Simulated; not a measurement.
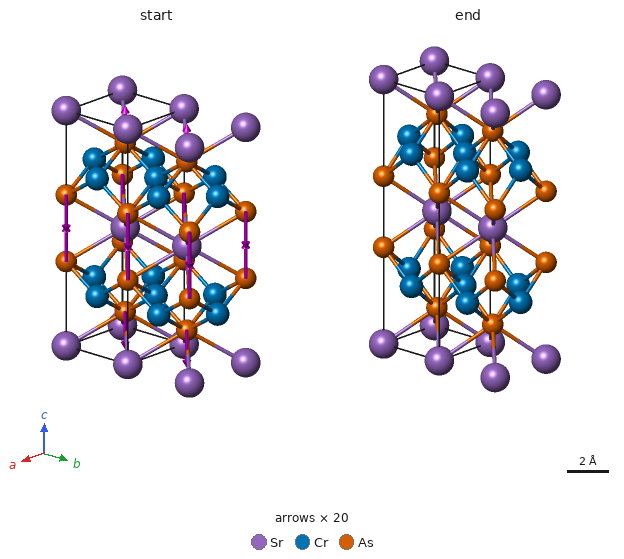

The structure of crystalline SrCr$_{2}$As$_{2}$ (set up in I4/mmm) before (left) and after (right) a relaxation, at one scale. The purple arrows give the displacements (the part carried along by the change of the cell is left out), magnified 20 times.

A ball-and-stick model of the conventional cell (2 times the calculation's cell), repeated 1 × 2 × 1 with one cell outlined, seen from a free direction. Lengths and directions refer to the drawn axes.

Case: no spin polarisation.

Level of theory: DFT PBE, scalar-relativistic, plane waves, PAW.

Input
```yaml
crystal:
  lattice:
    - [-2.052132, 2.052132, 6.130737]
    - [2.052132, -2.052132, 6.130737]
    - [2.052132, 2.052132, -6.130737]
  atoms:
    - { symbol: Sr, position: [0.0, 0.0, 0.0] }
    - { symbol: Cr, position: [0.75, 0.25, 0.5] }
    - { symbol: Cr, position: [0.25, 0.75, 0.5] }
    - { symbol: As, position: [0.358447, 0.358447, 0.0] }
    - { symbol: As, position: [0.641553, 0.641553, 0.0] }
basis:
  ecutwfc: 420
kpoints:
  mp_grid: { grid: [12, 12, 12] }
hamiltonian:
  xc: pbe
scf:
  occupations: { method: gaussian, width: 0.1 }
  lower_state_search: "off"
output:
  forces: true
  stress: true
  eigenvalues: true
relax:
  adjacent_minimum: "off"
  f_tol: 0.01
  max_steps: 60
  cell: { stress_tol: 0.05 }
```

### Describe what moved and what it gained.

The largest moves relative to the cell, 0.098 Å, are those of As4 and As5. As4 goes along +c. Cr and Sr stay in place. The drawn cell changes as follows: a = b 4.104 → 3.715 Å (−9.5 %), c 12.261 → 13.780 Å (+12.4 %); the volume changes by −7.9 %. Some distances before and after: Cr2–Cr3 2.902 → 2.627 Å, Sr1–As4 3.382 → 3.214 Å. Among the angles between lasting bonds that change: As4–Cr3–As4 114.1° → 98.8°, As4–Cr3–As5 107.2° → 115.1°. The space group stays I4/mmm (No. 139). Over 8 accepted moves (10 points after the start) the energy falls by 91.9 meV per atom. The largest force component goes from 0.059 to 0.00021 eV/Å. The pressure goes from −5.92 to 0.01 GPa. At 2 points the geometry stayed and the basis and grid were re-selected for the new cell (energy shift of 1.3 meV per atom at most each time). The run took about 16 core-minutes on a shared host.
